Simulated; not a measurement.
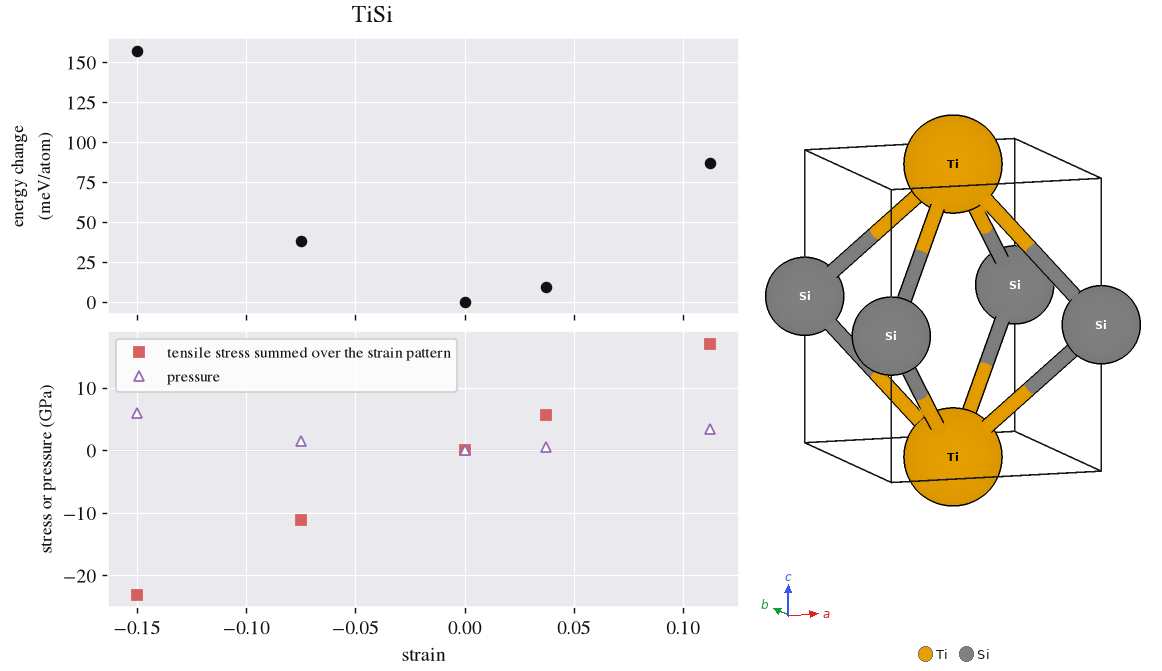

Method: homogeneous strain of a crystal along one Voigt pattern with engineering shear, fractional coordinates fixed, by plane-wave density functional theory with PAW datasets, free energies less that of the undisturbed cell, pressure positive in compression; scalar-relativistic. Level: PBE, no spin polarisation.

- wave cutoff: 420 eV
- k mesh: 22×22×16
- occupations: Gaussian
- smearing width: 0.15 eV
- k shift: (0, 0, 0) (mesh steps)
- start: relaxed
- strain pattern: (0, 0, 0, 0, 1, 0) (xx yy zz yz xz xy with engineering shear)

Structure:
```xyz
2
Lattice="1.8192 -2.1024 0.0000 1.8192 2.1024 0.0000 0.0000 0.0000 3.8185" Properties=species:S:1:pos:R:3 pbc="T T T"
Ti    1.8192    0.0000    0.0000
Si    0.0000    0.0000    1.9092
```

Figure. Energy change, tensile stress summed over the strain pattern and pressure against strain for TiSi, space group Cmmm (No. 65). The cell is drawn beside the plot.

The energy rises on both sides of the starting structure, which is therefore the lowest of these points. The energy change is 157 meV/atom at strain −0.1500 and 87 meV/atom at 0.1125; the lowest computed point is at strain 0.0000 (0 meV/atom), and no other minimum shows. The tensile stress summed over the strain pattern rises from −23.1 GPa at strain −0.1500 to 17.0 GPa at 0.1125, and changes sign near 0.000. The pressure goes from 5.898 GPa at strain −0.1500 to 3.338 GPa at 0.1125, not monotonically, with a low of 0.052 GPa at 0.0000.

Run times: 5 of the runs behind this (PBE single point; inputs of 2 atoms) took 22 to 41 s of wall time each (median 31 s), on one thread (processor not recorded). The program was a development build.
